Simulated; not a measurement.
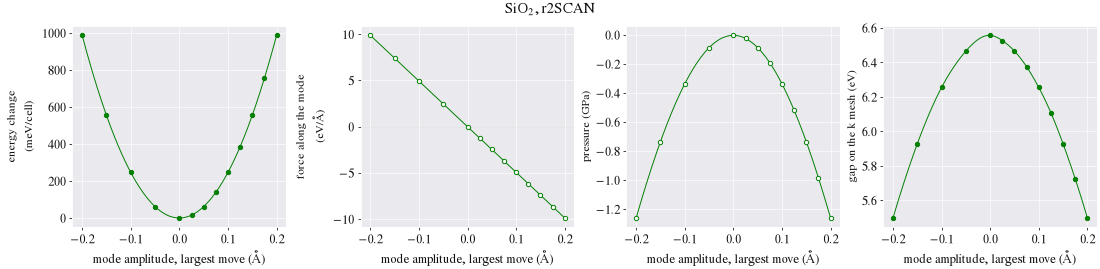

The picture above shows the energy change, force along the mode, pressure and gap on the k mesh against mode amplitude for SiO₂, space group I-42d (No. 122).

Structure:
```
CELL_PARAMETERS angstrom
-2.47324 2.47324 3.65636
2.47324 -2.47324 3.65636
2.47324 2.47324 -3.65636
ATOMIC_POSITIONS crystal
Si 0.00000 0.00000 0.00000
Si 0.75000 0.25000 0.50000
O 0.97317 0.62500 0.84817
O 0.37500 0.22317 0.34817
O 0.77683 0.12500 0.15183
O 0.87500 0.02683 0.65183
```

Displacement pattern for amplitude 1 (x, y, z for each atom, in the order of the cell):
| atom | x | y | z |
| --- | --- | --- | --- |
| Si1 | 0.00 | 0.00 | 0.37 |
| Si2 | 0.00 | 0.00 | −0.37 |
| O3 | 0.00 | −1.00 | 0.00 |
| O4 | 1.00 | 0.00 | 0.00 |
| O5 | 0.00 | 1.00 | 0.00 |
| O6 | −1.00 | 0.00 | 0.00 |

Method: a normal mode of the cell frozen into a crystal at growing amplitude, by plane-wave density functional theory with PAW datasets, free energies less that of the undisturbed cell, pressure positive in compression; scalar-relativistic. Level: r2SCAN, no spin polarisation.

wave cutoff 500 eV; k mesh 6×6×6; occupations Gaussian; smearing width 0.05 eV; k shift (0, 0, 0) (mesh steps); start relaxed.

The points at mode amplitude −0.15, −0.05, 0.1 and 0.2 follow from computed ones by symmetry.

Question: Does the undistorted structure sit at the bottom of the curve?

Answer: Yes: the energy rises on both sides of the starting structure, which is therefore a minimum along this path.

Question: How does the force along the mode vary with mode amplitude?

Answer: It falls from 9.9 eV/Å at mode amplitude −0.200 Å to −9.9 eV/Å at 0.200 Å, and changes sign near 0.000 Å.

Question: What does the pressure do across the range?

Answer: It goes from −1.261 GPa at mode amplitude −0.200 Å to −1.261 GPa at 0.200 Å, not monotonically, with a high of −0.003 GPa at 0.000 Å.

Cost: 9 of the runs behind this (r2SCAN single point; inputs of 6 atoms) took 8.7 to 24 s of wall time each (median 9.3 s), on 1 to 2 threads of AMD EPYC 7R43 (Zen 3) or Intel Xeon at 2.5 GHz (Skylake/Cascade Lake). Launch command of the longest: `dft run input.yaml --threads 1 --pin off --max-ram 2560MiB --backend cpu --events-out ev --progress --plain --runs-dir out`. The hosts were shared with other jobs. The program was a development build.
